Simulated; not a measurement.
## Ir: single-point calculation

System: Ir (slab, 5 atoms in the cell).
Method: DFT PBE, scalar-relativistic, plane waves, PAW, no spin polarisation.

The structure derives from an entry of the Crystallography Open Database. It belongs to a series of runs on one base structure; here: repeats removed: 1. Figures and captions count atoms from 1; the log counts them from 0 in places.

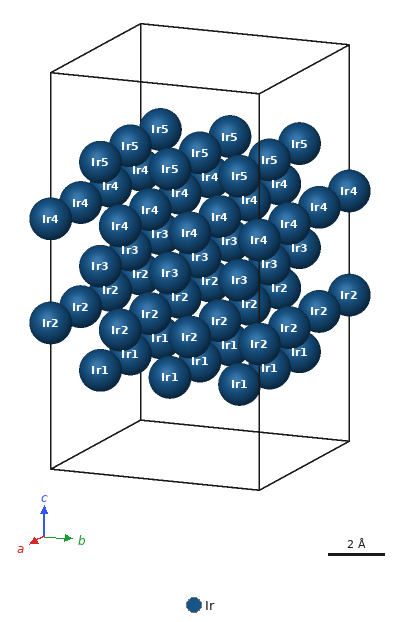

**Figure 1.** The structure (spheres-only view of the 3 × 3 repeat of the cell, with the vacuum cut short, seen slightly off an axis; atoms are numbered from 1 in the order of the input). An atom can appear more than once, as a periodic image.

### Input file
```yaml
crystal:
  lattice:
    - [2.7369678023, 0.0, 0.0]
    - [0.0, 2.7369678023, 0.0]
    - [0.0, 0.0, 22.7413139715]
  atoms:
    - { symbol: Ir, position: [0.5, 0.5, 0.329796247] }
    - { symbol: Ir, position: [0.0, 0.0, 0.4148981235] }
    - { symbol: Ir, position: [0.5, 0.5, 0.5] }
    - { symbol: Ir, position: [0.0, 0.0, 0.5851018765] }
    - { symbol: Ir, position: [0.5, 0.5, 0.670203753] }
basis:
  ecutwfc: 420
kpoints:
  mp_grid: { grid: [13, 13, 1] }
hamiltonian:
  xc: pbe
scf:
  occupations: { method: gaussian, width: 0.1 }
output:
  forces: true
  stress: true
  eigenvalues: true
  write_density: true
  write_potential: true
  elf: true
  volumetric_format: npy
efield:
  axis: 3
  dipole_correction: true
  ramp_width: 0.04
```

Hardware: 1 thread of Arm Neoverse V2, 24 GiB of memory available, shared host.

Launch command:
```bash
dft run input.yaml --threads 1 --pin off --max-ram 2560MiB --backend cpu --events-out ev --progress --plain --runs-dir out
```

### Log
```
Engine: dft, aarch64-unknown-linux-gnu
Pseudopotentials: kind: paw
Pseudopotential: Ir, paw, valence charge 17, recommended cutoff 420 eV (normal), Ir.paw
Functional definition: PBE
  parameter kappa = 0.804
  parameter beta = 0.06672455060314922
  exchange = pbe_x(kappa = kappa, mu = beta*pi^2/3)
  correlation = pbe_c(beta = beta)
Crystal: 5 atoms, lattice volume = 170.355 Å³
Basis set: ecut = 420 eV, 3409 PW (Γ), exchange–correlation on 40×40×320 points (8 copies of the dense FFT grid, shifted against one another)
Bands: 51, of which v1, the nominal top of the filled ones, is band 43 counted from 1 (42 counted from 0)
Symmetry: 8 space group operations
k-points: 28 of 169
Non-local potential: Ir, projectors of the file, l = 0: 3, l = 1: 2, l = 2: 2, l = 3: 1
PAW form: soft (Blöchl's): semilocal exchange-correlation on the pseudo side does not see the compensation charge
PAW one-centre angular grid: Ir, 590 points (default); XC on 64 Gauss nodes
Initial density: superposition of atomic densities (neutral atoms: chi_scale 0, normalization atom), corrected by the library's trained network
Initial wavefunctions: pseudopotential atomic-orbital guess
Functional: x = pbe(κ = 0.804, μ = 0.2195149727645171), c = pbe(β = 0.06672455060314922)
SCF iter   1: F=—  HF=-59673.805373 eV  |F-HF|=—  |Δ(HF+E_count)|=         —  Δρ=1.06e-2  dr2=2.16e0  ethr=1.77e-3  p=-0.000 e·Å  D=-4.11e-14 V/Å  ΔV_dip=0.00 eV  dr2_dipole=2.49e-7  V_vac-E_F(+/−)=5.10/5.10 eV  ⟨swp⟩=8.0  Hψ=6126  notcnv=0
efield: sawtooth ramp at fractional position 0.9800 (placed from the atoms, in the widest stretch of the axis that holds none; the zero of the levels goes with the place), width 0.0400; the density the first Hamiltonian is built on has a dipole p = -0.000 e·Å; the dipole correction subtracts the counter field D = -4.11e-14 V/Å, which shifts the + side's vacuum level by +0.00 eV against the − side's; the planar-averaged density in the ramp window peaks in size at 3.7e-5 e/Å³
preconditioner: auto → LDOS  [metal: Δε(μ)=0.020 eV  Ē_g=5.880 eV  σ=0.100 eV  W_gap=0.11  n_scr=36 (ndim 8)  ℏωp=19.1 eV  f_vac=0.507  D(μ)=5.53/eV (n_scr^D=36)  β→1.0]
SCF iter   2: F=—  HF=-59673.757895 eV  |F-HF|=—  |Δ(HF+E_count)|=   4.75e-2  Δρ=4.02e-3  dr2=8.07e-2  ethr=1.77e-3  p=-0.000 e·Å  D=-2.37e-5 V/Å  ΔV_dip=0.00 eV  dr2_dipole=3.12e-6  V_vac-E_F(+/−)=5.58/5.58 eV  ⟨swp⟩=1.9  Hψ=1757  notcnv=0  defer=44
SCF iter   3: F=—  HF=-59673.755313 eV  |F-HF|=—  |Δ(HF+E_count)|=   2.58e-3  Δρ=1.71e-3  dr2=1.32e-2  ethr=9.50e-5  p=-0.000 e·Å  D=-1.56e-6 V/Å  ΔV_dip=0.00 eV  dr2_dipole=8.02e-8  V_vac-E_F(+/−)=5.47/5.47 eV  ⟨swp⟩=2.5  Hψ=2211  notcnv=0  defer=54
SCF iter   4: F=—  HF=-59673.752854 eV  |F-HF|=—  |Δ(HF+E_count)|=   2.46e-3  Δρ=3.21e-4  dr2=2.80e-4  ethr=1.55e-5  p=-0.000 e·Å  D=-1.65e-6 V/Å  ΔV_dip=0.00 eV  dr2_dipole=2.79e-8  V_vac-E_F(+/−)=5.52/5.52 eV  ⟨swp⟩=2.1  Hψ=2025  notcnv=0  defer=54
SCF iter   5: F=—  HF=-59673.752901 eV  |F-HF|=—  |Δ(HF+E_count)|=   4.73e-5  Δρ=1.20e-4  dr2=7.31e-5  ethr=3.30e-7  p=0.000 e·Å  D=2.12e-7 V/Å  ΔV_dip=-0.00 eV  dr2_dipole=2.68e-11  V_vac-E_F(+/−)=5.53/5.53 eV  ⟨swp⟩=2.9  Hψ=2550  notcnv=0  defer=54
SCF iter   6: F=—  HF=-59673.752887 eV  |F-HF|=—  |Δ(HF+E_count)|=   1.43e-5  Δρ=4.88e-5  dr2=7.05e-6  ethr=8.61e-8  p=0.000 e·Å  D=3.63e-7 V/Å  ΔV_dip=-0.00 eV  dr2_dipole=2.76e-10  V_vac-E_F(+/−)=5.54/5.54 eV  ⟨swp⟩=2.2  Hψ=2110  notcnv=0  defer=48
SCF iter   7: F=—  HF=-59673.752888 eV  |F-HF|=—  |Δ(HF+E_count)|=   6.60e-7  Δρ=1.13e-5  dr2=2.88e-7  ethr=8.29e-9  p=0.000 e·Å  D=1.51e-7 V/Å  ΔV_dip=-0.00 eV  dr2_dipole=7.95e-11  V_vac-E_F(+/−)=5.54/5.54 eV  ⟨swp⟩=2.3  Hψ=2033  notcnv=0  defer=48
SCF iter   8: F=-59673.752889 eV  HF=-59673.752888 eV  |F-HF|=1.00e-7  |Δ(HF+E_count)|=   8.66e-7  Δρ=2.90e-6  dr2=1.42e-8  ethr=1.18e-10  p=0.000 e·Å  D=5.56e-8 V/Å  ΔV_dip=-0.00 eV  dr2_dipole=3.41e-13  V_vac-E_F(+/−)=5.55/5.55 eV  ⟨swp⟩=19.6  Hψ=12484  notcnv=0
SCF 1 converged in 8 iterations: F = -59673.752889 eV  dr2 = 1.42e-8
  greatest PAW one-centre occupation: 1.000 electrons in one spin orbital (limit 2), on the Ir atom at site 2 (counted from 0), in its partial waves of l = 0
WARN: The output density's exchange-correlation potential varies sharply where the density is thin. Do not read a vacuum level from v_tot or v_xc, or from such a field of the output density. On a cell that repeats whose density bears no net charge and no dipole along the vacuum's axis use v_es (v_loc + v_h of the components); under efield.dipole_correction with no amplitude use v_es + v_field, which holds any external_charges[].barrier, or the levels of the report's work_function block, which leave it out; under a non-zero efield.amplitude the vacuum is tilted and has no level; on a cell that repeats and bears such a dipole with no correction it is tilted too, and efield.dipole_correction with no amplitude gives each side of its ramp a level where efield: is served; in a cell that repeats whose density bears a net charge (total_charge, or a fill off its count) it is curved and has none; of a slab under crystal.periodic whose density bears no net charge use v_es, which has a level on each side, short of where the two are joined; of another it falls or rises all the way out and has none; of a slab beside external_charges read slab_vacuum_level instead, which it has where they leave it neutral. The grid or the basis barely resolves most such structure, and the values can differ between equally converged runs; as a rule a tighter scf.convergence.dr2_threshold does not remove it. Where the density itself ripples (under the LDA too) a higher basis.ecutwfc lessens it. The files hold the spikes' plane waves up to the density's cutoff. Files: v_tot_of_output_density and the like, and their columns of v_z.tsv (output.write_potential); v_xc_of_output_density and the like, and their columns of v_comp_z.tsv (output.write_potential_components). Measured: with its Gaussian average of σ = 0.25 Å subtracted twice, the exchange-correlation potential is over 0.1 eV at 9 of the grid points where the equally averaged density (valence and model cores) is under 1e-3 e/Å³, and 0.153 eV at the most among them, at an averaged density of 1.6e-8 e/Å³. The input density's (outcome.potential() and, of a run that writes arrays, v_tot and v_xc) is over 0.1 eV, so measured, at 610 points of its own thin density, 0.191 eV at the most. See output.write_potential in the manual, Limitations
SCF converged after 8 iterations
Free energy (F): -59673.752889 eV
Harris-Foulkes:  -59673.752888 eV  (|F-HF|=1.00e-7)
Internal energy: -59673.724644 eV  (E = F + TS)
E sigma→0 (E₀):  -59673.738766 eV
Entropy (-TS):   -0.028245 eV (-5.649 meV/atom)
Fermi energy:    7.433335 eV
Dipole field:    D = -0.000001 V/Å  (p = -0.000001 e·Å, saw-weighted, corrected)
Work function:   Φ+ = 5.5453 eV   Φ− = 5.5453 eV
Levels:          The Fermi level and band energies are counted from a zero that moves with the ramp; work functions are not
--- Per-component energies (eV) ---
  E_band       = -1932.886824
  E_kinetic    = 3104.365581
  E_local      = -116503.763210  (includes V_loc(G=0)·N_el)
  E_nonlocal   = 364.898592
  E_hartree    = 56876.420250
  E_xc         = -1333.660088
  E_vxc        = -1491.973509  (∫ρ·V_xc dr)
  E_paw        = -46116.844940  (= ΣΔE_a)
  E_vpaw       = -1159.278139  (= ΣTr[D̂ρ^β])
  E_aug_tail   = 0.000276  (compensation charges beyond the density's cutoff)
  E_efield     = 0.000000  (sawtooth field / dipole correction)
  E_vefield    = 0.000000  (∫n·V_field dr)
  E_ewald      = 43934.858896
  E_smearing   = -0.028245  (= −TS)
  E_closure    = 0.000000  (closes the sum)
  Σ components = -59673.752889   (vs F -59673.752889, Δ=0.00e0)
--- Forces (eV/Å), atoms counted from 1 ---
  atom   1  Ir     0.00000000     0.00000000     1.05063764
  atom   2  Ir     0.00000000     0.00000000    -1.12667693
  atom   3  Ir     0.00000000     0.00000000    -0.00000019
  atom   4  Ir     0.00000000     0.00000000     1.12667704
  atom   5  Ir    -0.00000000     0.00000000    -1.05063729
  max |Σ_I F_I| component: 2.70e-7 eV/Å
--- Stress (GPa, compression-positive) ---
       -5.023480       0.000000       0.000000
        0.000000      -5.023480       0.000000
        0.000000       0.000000      -3.548085
  P = ⅓ Tr σ = -4.5317 GPa (-45.317 kbar)
--- Band table (eV; the first three rows and the last of 28) ---
  k-point 0: bands = ["-85.3861", "-85.3505", "-85.3291", "-84.5601", "-84.5601", "-42.5037", "-42.2766", "-42.1283", "-42.1283", "-42.0316", "-42.0256", "-42.0256", "-41.9381", "-41.9381", "-41.3225", "-41.3195", "-41.2748", "-41.2748", "-41.2747", "-41.2747", "-2.8776", "-1.4403", "-0.1281", "0.5179", "0.6135", "0.7965", "1.3626", "2.3180", "3.2260", "3.6463", "4.0208", "4.0208", "4.9108", "4.9854", "4.9854", "5.4351", "5.8487", "6.1247", "6.3106", "6.3106", "6.4643", "6.9918", "7.6442", "7.6966", "7.6966", "7.9119", "8.2643", "8.3984", "8.6080", "8.6080", "9.0980"]
  k-point 1: bands = ["-85.3842", "-85.3494", "-85.3287", "-84.5590", "-84.5590", "-42.4970", "-42.2874", "-42.1377", "-42.1237", "-42.0813", "-42.0235", "-42.0013", "-41.9616", "-41.9388", "-41.3202", "-41.3183", "-41.2958", "-41.2955", "-41.2733", "-41.2732", "-2.7138", "-1.2982", "0.0024", "0.6424", "0.7299", "0.9305", "1.4643", "2.3882", "3.2524", "3.7359", "3.9877", "4.0623", "4.4721", "4.9422", "5.0695", "5.4088", "5.7149", "6.0859", "6.1349", "6.4102", "6.7918", "6.9050", "7.1036", "7.1827", "7.6890", "8.0225", "8.0680", "8.2736", "8.6704", "8.8419", "10.2367"]
  k-point 2: bands = ["-85.3788", "-85.3462", "-85.3278", "-84.5560", "-84.5560", "-42.4796", "-42.3242", "-42.1618", "-42.1548", "-42.1102", "-42.0207", "-42.0174", "-41.9966", "-41.9411", "-41.3548", "-41.3542", "-41.3139", "-41.3133", "-41.2693", "-41.2692", "-2.2479", "-0.9250", "0.2900", "0.9193", "1.1214", "1.1826", "1.8688", "2.6727", "3.2861", "3.9691", "3.9881", "4.1011", "4.1712", "4.4286", "4.8016", "5.4798", "5.6604", "5.7531", "6.2100", "6.2293", "6.4556", "6.5351", "6.7229", "7.1202", "7.8194", "7.8482", "7.8667", "8.3448", "8.6457", "9.8968", "11.6076"]
  k-point 27: bands = ["-85.3261", "-85.3116", "-85.3116", "-84.5222", "-84.5222", "-42.5184", "-42.5177", "-42.3771", "-42.3703", "-42.2430", "-42.2298", "-42.1827", "-42.1664", "-42.1591", "-41.6012", "-41.6009", "-41.6006", "-41.6005", "-41.2816", "-41.2815", "0.2368", "0.2955", "0.7744", "0.7830", "1.0726", "1.7914", "1.9001", "1.9187", "2.2255", "3.4766", "3.5207", "5.3421", "5.4425", "6.2647", "6.6769", "7.2088", "7.6867", "7.7109", "7.8218", "8.0185", "8.4532", "8.6997", "8.7250", "9.2926", "9.4122", "10.1368", "11.1540", "12.6520", "13.4983", "14.5504", "15.3023"]
```

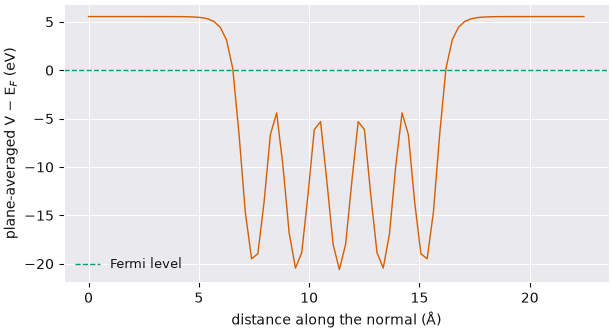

**Figure 2.** Plane average of the electrostatic potential energy of an electron across the cell, from the Fermi level. The vacuum level lies 5.55 eV above the Fermi level.

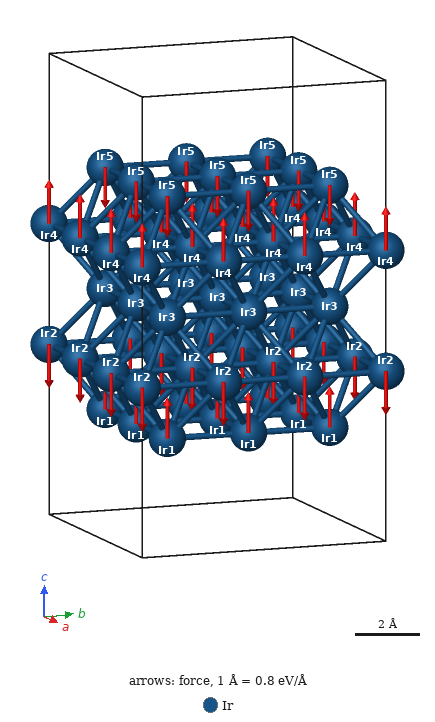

**Figure 3.** Forces on the atoms as red arrows (ball-and-stick view of the 3 × 3 repeat of the cell, with the vacuum cut short, seen slightly off an axis; atoms are numbered from 1 in the order of the input). The largest act on Ir2, Ir4 (1.13 eV/Å); Ir1, Ir5 (1.05 eV/Å). The geometry is not a stationary point of this energy.

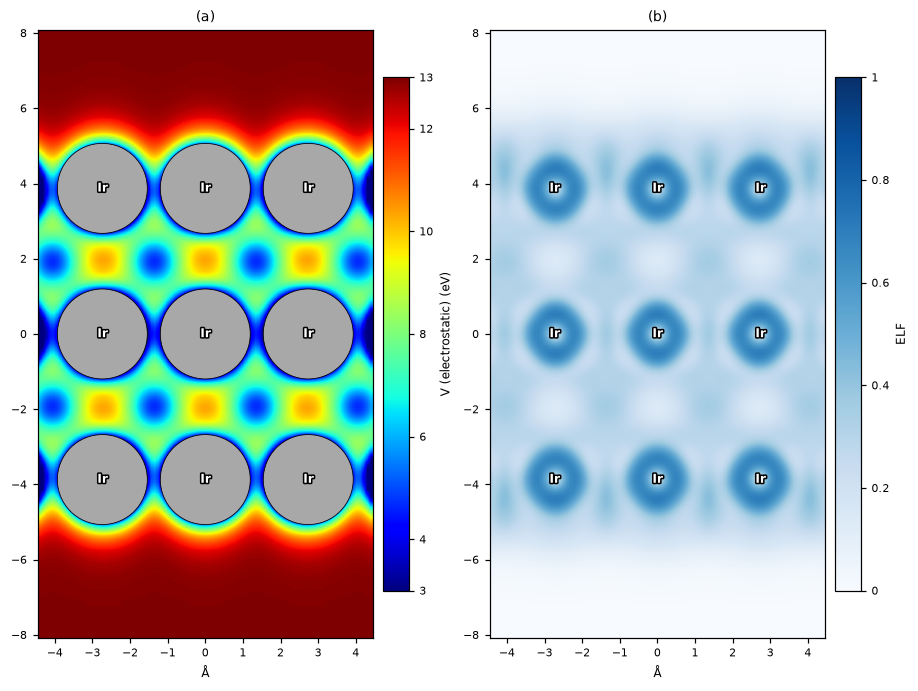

**Figure 4.** (a) electrostatic potential energy of an electron; (b) electron localisation function on the (100) plane of the calculation cell, a cut from vacuum to vacuum. Grey discs, where drawn, cover atomic cores. Ir–Ir (2.74 Å): the ELF is about 0.35 at the midpoint, as expected for nearly free electrons, as in a simple metal. The strong features right at Ir lie inside the PAW spheres (semicore, d or f shells) and say nothing about bonding. Core electrons are frozen (PAW), so the fields are smoothed inside the atomic spheres.

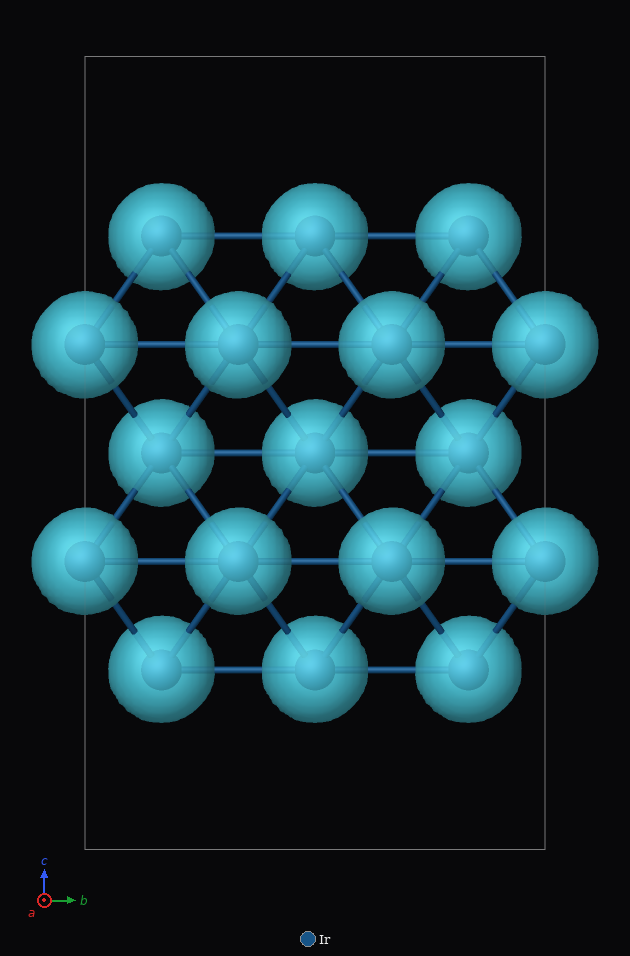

**Figure 5.** Isosurface of the valence charge density (pseudo) at 1 e/Å³ (cyan), seen along the a axis. Sticks mark near contacts. At this value the density breaks into separate islands; it holds about 70 % of the electrons treated as valence (semicore included). It is pinched off along the Ir–Ir (2.74 Å) contacts. On the grid the lowest density along these lines, outside the cores, is 0.43 e/Å³ (Ir–Ir, 2.74 Å).

### Results in brief

- outcome: converged
- electrons treated: 85
- free energy: −59673.7529 eV
- work function, top face: 5.55 eV
- work function, bottom face: 5.55 eV
- Fermi energy: 7.433 eV
- gap on the k-point mesh: none (metallic)
- work function (upper face): 5.55 eV
- largest force (length of the vector): 1.127 eV/Å
- wall time: 27 s
- peak memory: 0.43 GiB

The program warns: the exchange-correlation potential is rough where the density is thin. Spin–orbit coupling is left out, which matters for Ir.
